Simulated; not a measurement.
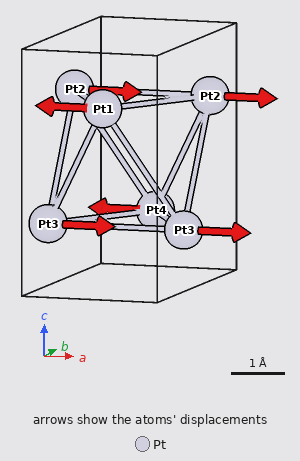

Phonons of a crystal of Pt, space group P6₃/mmc (No. 194), at the zone centre of a doubled cell. The levels lie at 34i, 33i, 62, 100, 104, 116, 170, 172, 188 cm⁻¹. One mode is drawn. The red arrows give the relative displacements of the atoms. A ball-and-stick model of the cell of the calculation, seen slightly off an axis.

Theory: DFT r2SCAN, scalar-relativistic, plane waves, PAW. Set-up: plane-wave cutoff 500 eV; k-point mesh 22 × 14 × 14; occupations gaussian; smearing width 0.15 eV; no spin polarisation.

### To which level does it belong?

The level at 104 cm⁻¹. This is a non-degenerate mode, level 5 of 9, counted from below (2 lower levels are imaginary, so the structure is unstable) (the three translations aside). All motion is along a of the drawn cell; atoms of one kind move against one another, with no net shift of their sublattice. It changes sign from one half of the doubled cell to the other: it belongs to the zone boundary, q = (0, 1/2, 0) in the reciprocal vectors of the undoubled cell.

Timing: the r2SCAN phonon run behind this needed 7.6 min of wall time on 2 threads of Intel Xeon 6975P-C (Granite Rapids), with a peak memory of 3.7 GiB. The host was shared, so the time is rough. The program was a development build.
